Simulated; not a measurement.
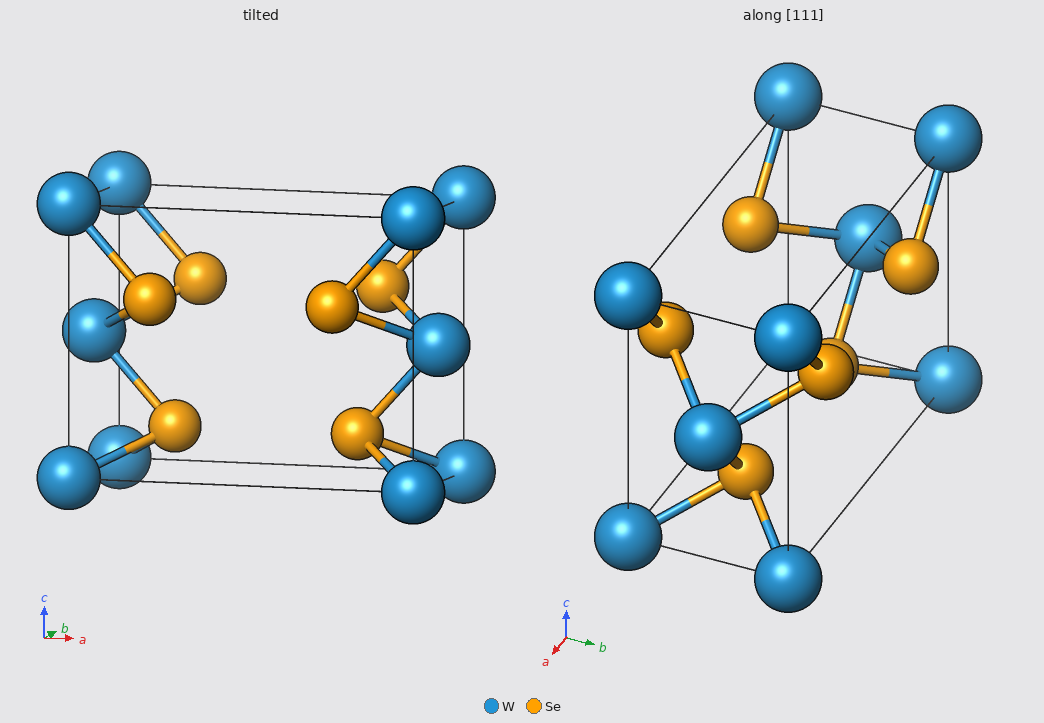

A ball-and-stick picture of a crystal structure, seen slightly off an axis and along [111]. The wireframe shows the conventional unit cell.

Explain the picture.

Its composition is WSe₂. The lattice is base-centred orthorhombic and the space group Amm2 (No. 38). One cell contains 2 W, 4 Se, 6 atoms in all. W is coordinated by six Se in a trigonal prismatic arrangement. The coordination shell of Se holds three W in a trigonal pyramidal arrangement. Some metal-metal contacts may not be counted. The contacts within bonding distance build WSe2 layers parallel to (100).

Starting structure: a structure listed in the Materials Project. The cell was then strained or its atoms displaced on purpose. An electronic-structure calculation with the program was run on it.

At this level of theory the cell isn't at rest (compressed, at 6 GPa), so its distances can differ from those at equilibrium, the more so the softer the solid.

Time and hardware: the PBE single point behind this (3 atoms in its input) took 13 s of wall time on 4 threads of Arm Neoverse N1, with a peak memory of 0.53 GiB. The host was shared, so the time is rough. The program was a development build.
